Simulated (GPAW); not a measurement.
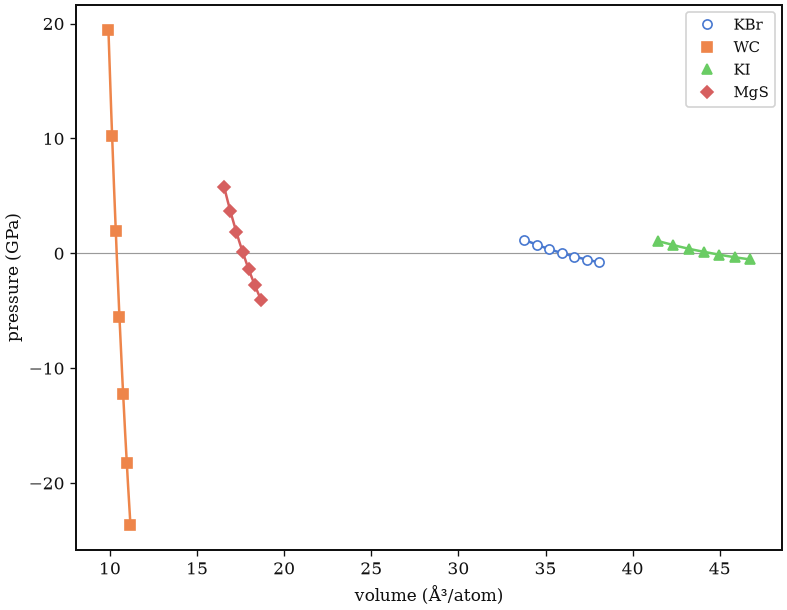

The picture above shows the pressure against volume, with one curve for each compound, for KBr, KI, MgS and WC (all in space group Fm-3m (No. 225)).

Method: PAW DFT in plane waves, on a grid or in atomic orbitals, no spin polarisation; energies at scaled volumes of the given cell, shape and fractions fixed, counted from the fit's minimum, third-order Birch-Murnaghan fit (GPAW 26.7.0). Level: r2SCAN.

occupations Fermi–Dirac; smearing width 0.05 eV; potentials GPAW PAW data sets (gpaw data 1.2.1).

Settings that differ: KBr: wave cutoff 600 eV, k mesh 6×6×6; WC: wave cutoff 800 eV, k mesh 10×10×10; KI: wave cutoff 600 eV, k mesh 5×5×5; MgS: wave cutoff 800 eV, k mesh 9×9×9.

### Order the curves by fitted equilibrium volume, smallest first.

WC 10.391, MgS 17.651, KBr 36.028, KI 44.563 Å³/atom.

### For KBr: how does the pressure vary with volume?

It falls from 1.18 GPa at volume 33.78 Å³/atom to −0.79 GPa at 38.09 Å³/atom, and changes sign near 35.98 Å³/atom.

Keep in mind: the fit and the printed pressures may not fully agree, or the minimum may lie near the end of the range.

The computed values:

KBr:
| volume (Å³/atom) | pressure (GPa) |
| --- | --- |
| 33.78 | 1.18 |
| 34.50 | 0.75 |
| 35.22 | 0.36 |
| 35.94 | 0.02 |
| 36.66 | −0.28 |
| 37.37 | −0.55 |
| 38.09 | −0.79 |

WC:
| volume (Å³/atom) | pressure (GPa) |
| --- | --- |
| 9.91 | 19.48 |
| 10.12 | 10.24 |
| 10.33 | 1.94 |
| 10.54 | −5.52 |
| 10.75 | −12.22 |
| 10.96 | −18.25 |
| 11.17 | −23.67 |

KI:
| volume (Å³/atom) | pressure (GPa) |
| --- | --- |
| 41.45 | 1.07 |
| 42.33 | 0.72 |
| 43.21 | 0.40 |
| 44.09 | 0.13 |
| 44.97 | −0.12 |
| 45.85 | −0.34 |
| 46.74 | −0.53 |

MgS:
| volume (Å³/atom) | pressure (GPa) |
| --- | --- |
| 16.55 | 5.77 |
| 16.91 | 3.70 |
| 17.26 | 1.83 |
| 17.61 | 0.14 |
| 17.96 | −1.39 |
| 18.31 | −2.78 |
| 18.67 | −4.03 |

Time and hardware: 4 timed runs behind this (r2SCAN equation of state; inputs of 2 atoms) took 2.6 to 7.7 min of wall time each, on one thread of various Arm Neoverse and Intel Xeon processors. The hosts were shared with other jobs.
